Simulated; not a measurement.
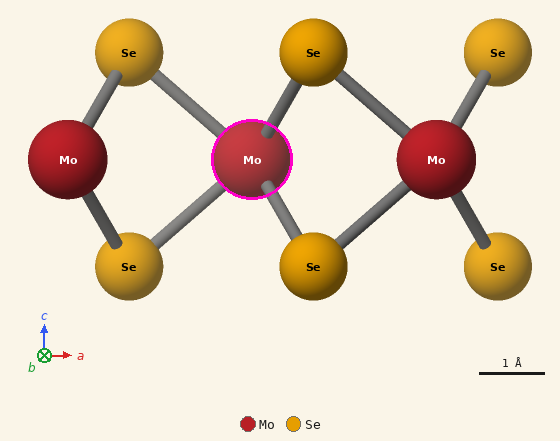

Perfect MoSe$_{2}$. A ball-and-stick model of the atoms within 4.6 Å of one point, in a slice 5.0 Å thick across the line of sight, seen along the b axis.

These are results of DFT PBE, scalar-relativistic, plane waves, PAW, not measurements. Settings: plane-wave cutoff 420 eV; k-point mesh 2 × 2 × 2; occupations gaussian; smearing width 0.01 eV; mesh shifted by (0.5, 0.5, 0.5); collinear spin. The cell is small and the k-mesh coarse, so the numbers are rough. The axes drawn are those of the host's conventional cell.

A molybdenum atom is replaced by titanium at the ringed place, in charge state 0. The supercell has 39 sites, and the atoms are relaxed at the host's cell.

> How do the neighbours respond?

In the host the Mo atom has 6 Se at 2.54 Å; the Ti atom ends with 6 Se at 2.56 Å. Of the host's atoms, a molybdenum atom moves furthest from its site, by 0.05 Å. Relaxing the atoms from the host's sites lowers the energy by 0.07 eV. At a tolerance of 0.02 Å the relaxed supercell has space group R3.

The relaxed defect, seen from the same direction:

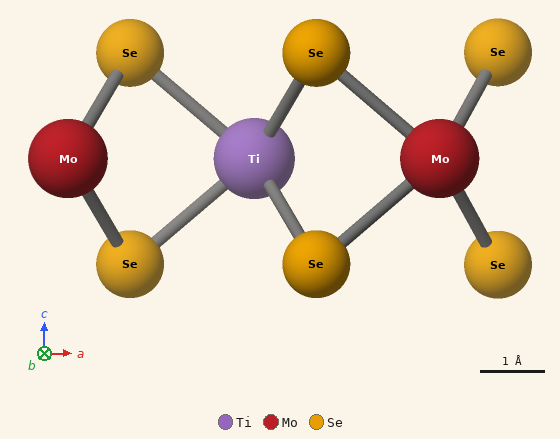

Wall times with 39 atoms in the input, where recorded: PBE single point, 51 s on 4 threads of Intel Xeon at 2.5 GHz (Skylake/Cascade Lake); PBE relaxation, 12 min on 4 threads of Arm Neoverse V2. The times give a sense of scale, and aren't a controlled comparison. The machines were shared, so the times are rough. The program was a development build.
